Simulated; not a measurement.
System: Ba$_{3}$Nb$_{2}$CdO$_{9}$, space group P-3m1, 15 atoms in the cell, relaxed with r2SCAN.

```cif
data_structure
_symmetry_space_group_name_H-M 'P 1'
_symmetry_Int_Tables_number 1
_cell_length_a 5.8909
_cell_length_b 5.8909
_cell_length_c 7.2720
_cell_angle_alpha 90.000
_cell_angle_beta 90.000
_cell_angle_gamma 120.000
_cell_volume 218.55
loop_
_atom_site_label
_atom_site_type_symbol
_atom_site_fract_x
_atom_site_fract_y
_atom_site_fract_z
_atom_site_occupancy
Ba1 Ba 0.00000 0.00000 0.00000 1
Ba2 Ba 0.33333 0.66667 0.66753 1
Ba3 Ba 0.66667 0.33333 0.33247 1
Nb1 Nb 0.33333 0.66667 0.17002 1
Nb2 Nb 0.66667 0.33333 0.82998 1
Cd1 Cd 0.00000 0.00000 0.50000 1
O1 O 0.17665 0.82335 0.31415 1
O2 O 0.82335 0.17665 0.68585 1
O3 O 0.17665 0.35330 0.31415 1
O4 O 0.82335 0.64670 0.68585 1
O5 O 0.64670 0.82335 0.31415 1
O6 O 0.35330 0.17665 0.68585 1
O7 O 0.50000 0.00000 0.00000 1
O8 O 0.00000 0.50000 0.00000 1
O9 O 0.50000 0.50000 0.00000 1
```

Method: PBE, built-in PAW set, no spin polarisation, no spin-orbit coupling, 6×6×4 k mesh, 420 eV cutoff, Fermi-Dirac smearing of 0.02 eV.

What will the density of states look like?

There is a gap; over the k points computed it is 3.09 eV (indirect; the smallest direct gap on the k mesh is 3.20 eV). Within the window shown, the tallest peak of the filled states lies 1.0 eV under the valence-band top, at about 19 states per eV and cell.

LDA, GGA and most meta-GGA functionals understate gaps. The cell is at 3 GPa in this functional. The cell comes from a database of computed structures, and whether it is the stable form of this composition wasn't checked.

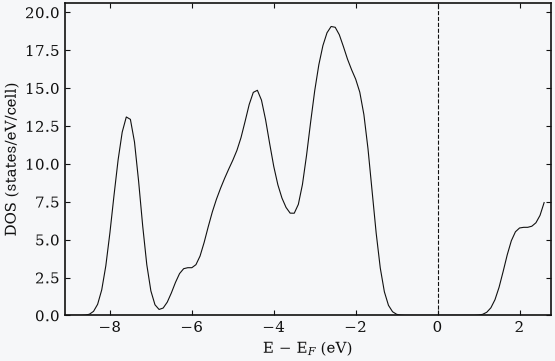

Density of states. Energies are counted from the Fermi level. The DOS curve is built from the levels of the k mesh with Gaussians 0.55 eV wide, which also blur the band edges; ripples of that width can come from the mesh.

Timing: the PBE band structure behind this (15 atoms in its input) took 4.5 s on one NVIDIA H100 GPU, with 2 threads of AMD EPYC 7R13 (Zen 3). The host was shared, and the program was a development build.
